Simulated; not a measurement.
CdAu3. A set of calculations on one system.

Space group I4/mmm; the calculation finds a residual pressure of about 3 GPa at this fixed cell. The cell comes from a database of computed structures, not from a measurement.

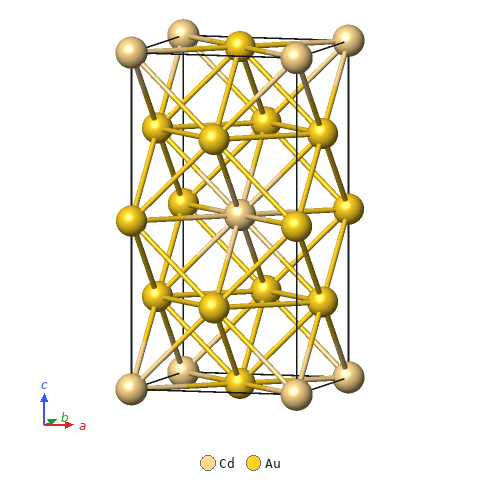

The conventional cell.

The calculation's input:

```
crystal:
  lattice:
    - [-2.09973422, 2.09973422, 4.10805551]
    - [2.09973422, -2.09973422, 4.10805551]
    - [2.09973422, 2.09973422, -4.10805551]
  atoms:
    - { symbol: Cd, position: [0.0, 0.0, 0.0] }
    - { symbol: Au, position: [0.75, 0.25, 0.5] }
    - { symbol: Au, position: [0.25, 0.75, 0.5] }
    - { symbol: Au, position: [0.5, 0.5, 0.0] }
basis:
  ecutwfc: 420
  fft_grid_basis: typed
kpoints:
  mp_grid: { grid: [12, 12, 12] }
hamiltonian:
  xc: pbe
scf:
  occupations: { method: gaussian, width: 0.05 }
output:
  forces: true
  stress: true
  eigenvalues: true
  bader: true
  write_density: true
  volumetric_format: npy
  elf: true
```

Command:

```sh
dft run input.yaml --threads 1 --pin off --max-ram 2560MiB --backend cpu --events-out ev --progress --plain --runs-dir out
```

The picture shows the conventional cell (a = 4.20 Å, b = 4.20 Å, c = 8.22 Å, α = 90.00°, β = 90.00°, γ = 90.00°).

These are results of DFT PBE, scalar-relativistic, plane waves, PAW, not measurements.

Core electrons are frozen (PAW), so the maps are meaningful between the atoms, not at the nuclei.

### 1. Bonding charge

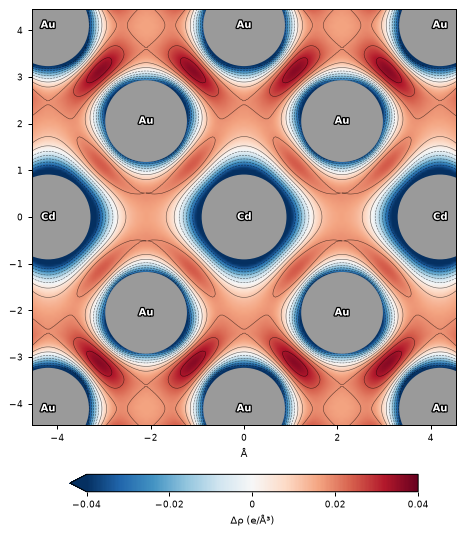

Bonding charge density, ρ(crystal) − Σ ρ(neutral atoms): a map on the (010) plane of the conventional cell, with grey discs over the atomic cores. Cores are masked to 0.9 Å (Cd) and 0.9 Å (Au).

Question: Read the map: where is density gained and where lost?

Answer: Au–Cd (2.94 Å): Δρ is +0.02 e/Å³ at the midpoint.
Au–Au (2.94 Å): Δρ is +0.04 e/Å³ at the midpoint.
Over the whole cell, outside the masked cores, the largest gain, 0.04 e/Å³, lies 1.5 Å from a gold nucleus, and the largest loss lies at the edge of the masked core of Au.
In all about 0.24 e an atom is rearranged against the free atoms.
Bader charges: Cd +0.64 and Au −0.21 e. Among metals such charges hang on how the charge between the atoms is shared out.

### 2. Moving an atom

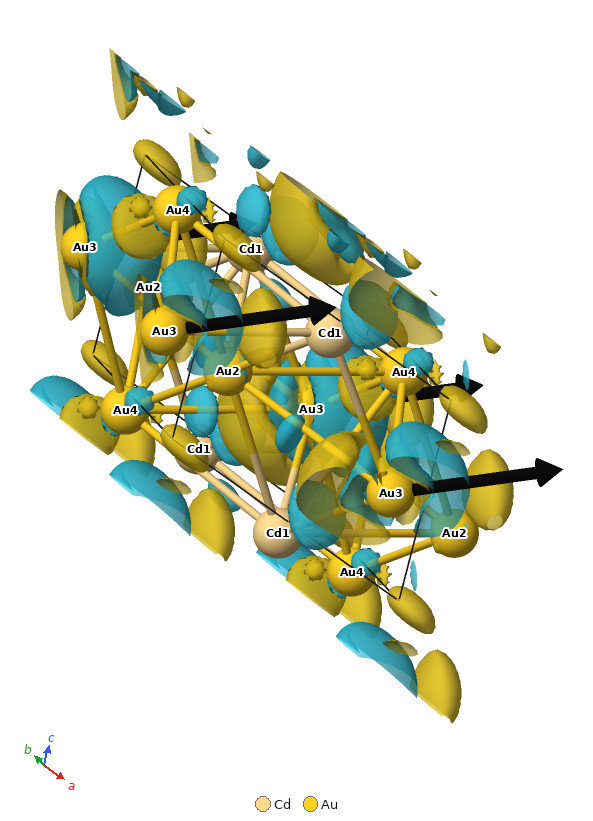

Au3 was moved by 0.15 Å along [1 0 1] in the axes of the cell drawn (arrow, not to scale). Change of the density less the rigid motion of the neutral atom's own density: yellow surfaces at +0.006 and cyan ones at −0.006 e/Å³, in the cell of the calculation (origin moved) seen slightly off an axis.

Question: How do the electrons respond beyond following the atom?

Answer: About 0.09 e is rearranged in the cell. Outside the cores the largest gain lies at the edge of the masked core of Au, and the largest loss lies there too, on other sides.

Question: What restoring force does the calculation give for this move?

Answer: The force on it changes by 0.73 eV/Å along the move, against it: a stiffness of about 4.9 eV/Å² for this sublattice shift.

### 3. Change of volume

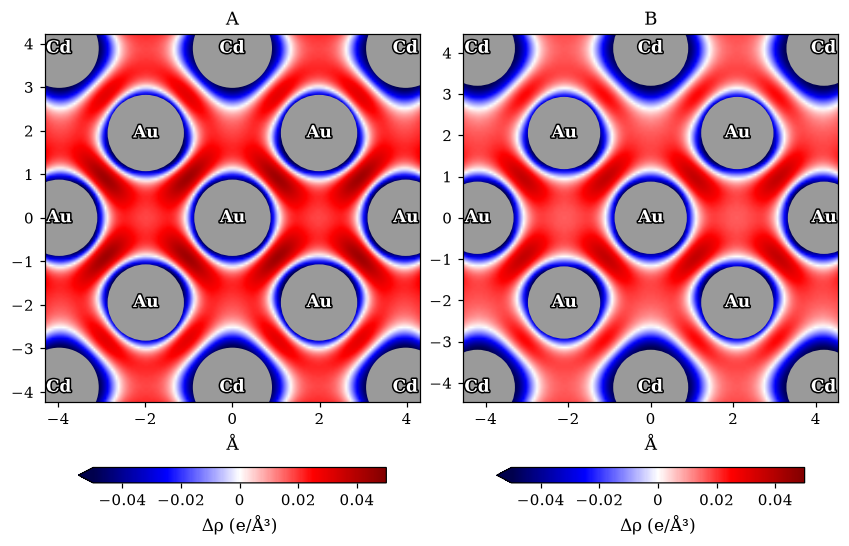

CdAu3: deformation density on the (010) plane of the conventional cell at two volumes, with the same fractional coordinates and one colour scale. Grey discs cover the cores.

Question: Which panel is the larger cell, by how much, and what changes?

Answer: B is the larger cell: A has 85 % of the volume of B.
- From B to A, Au–Cd goes from 2.94 to 2.78 Å, and Δρ at its midpoint from +0.02 to +0.03 e/Å³.
- From B to A, Au–Au goes from 2.94 to 2.78 Å, and Δρ at its midpoint from +0.036 to +0.043 e/Å³.
- The pressure is 3 GPa in B and 37 GPa in A.
- The rearranged charge is 0.24 e an atom in B and 0.24 e in A.

### 4. Putting it together

The two pressures give a mean stiffness −ΔP/Δln V of about 211 GPa over this range, with the atoms held at their fractional positions.

Run times: 55 s (base cell), 2.8 min (moved atom) and 54 s (scaled cell), on 1 thread of Arm Neoverse V1, on a shared host.
